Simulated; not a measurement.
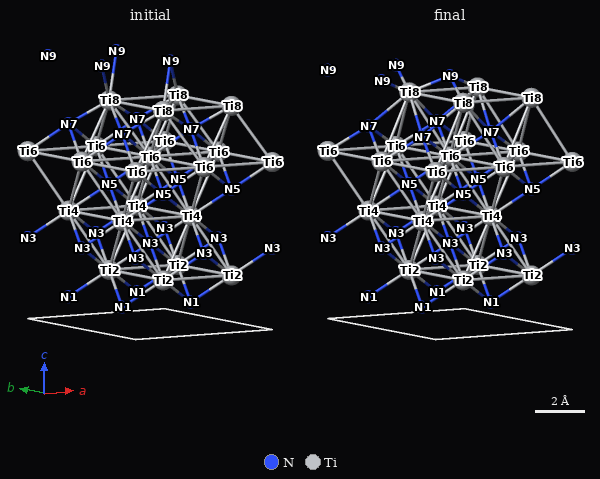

The structure of a slab of composition Ti$_{4}$N$_{5}$ (cut from the Fm-3m phase) before (left) and after (right) a constrained relaxation, at one scale.

Style: ball-and-stick. Shown: the 2 × 2 repeat of the cell, outlined in the plane, without the vacuum, from a free direction.

Case: N put at a bridge Ti-Ti site. The slab is the (1 1 1) face of TiN with N on it. 4 atoms are held fixed.

Level of theory: DFT PBEsol, scalar-relativistic, plane waves, PAW. (plane-wave cutoff 420 eV; k-point mesh 12 × 12 × 1; occupations gaussian; smearing width 0.1 eV; no spin polarisation; dipole correction; atoms relaxed in a fixed cell; force threshold 0.03 eV/Å; at most 70 steps)

What changed between the two?

Answer. Over 10 geometry steps the energy falls by 3.892 eV per cell of the calculation. The largest force component left free by the constraints goes from 5.4 to 0.0014 eV/Å. The atom that moves furthest is N9 (1.08 Å at 52° to the normal (−c side)). By element the largest moves are N 1.08 Å, Ti 0.34 Å. The cell stays as it was. Near-neighbour distances that change, for instance: Ti8–N9 3.130 → 1.885 Å, Ti8–N9 (another image) 2.319 → 1.885 Å, Ti6–Ti8 2.870 → 3.143 Å, N7–Ti8 2.017 → 2.283 Å. New near contacts form, among them: Ti8–N9 (3.13 → 1.89 Å). Bond angles that change, for instance: Ti8–N9–Ti8 79.7° → 104.1°, Ti8–N7–Ti8 95.0° → 81.2°, Ti6–N7–Ti8 87.9° → 92.7°.

Limits of the set-up: the cell has an odd number of electrons but was run without spin polarisation; the periodic images lie only 3.0 Å apart, so the values are limited by the cell's size.

The PBEsol relaxation behind this (9 atoms in its input) took 2.4 min of wall time on 2 threads of Intel Xeon 6975P-C (Granite Rapids), with a peak memory of 0.67 GiB. Command: `dft run input.yaml --threads 2 --pin off --max-ram 5120MiB --backend cpu --events-out ev --progress --plain --runs-dir out`. The host was shared, so the time is rough. The program was a development build.
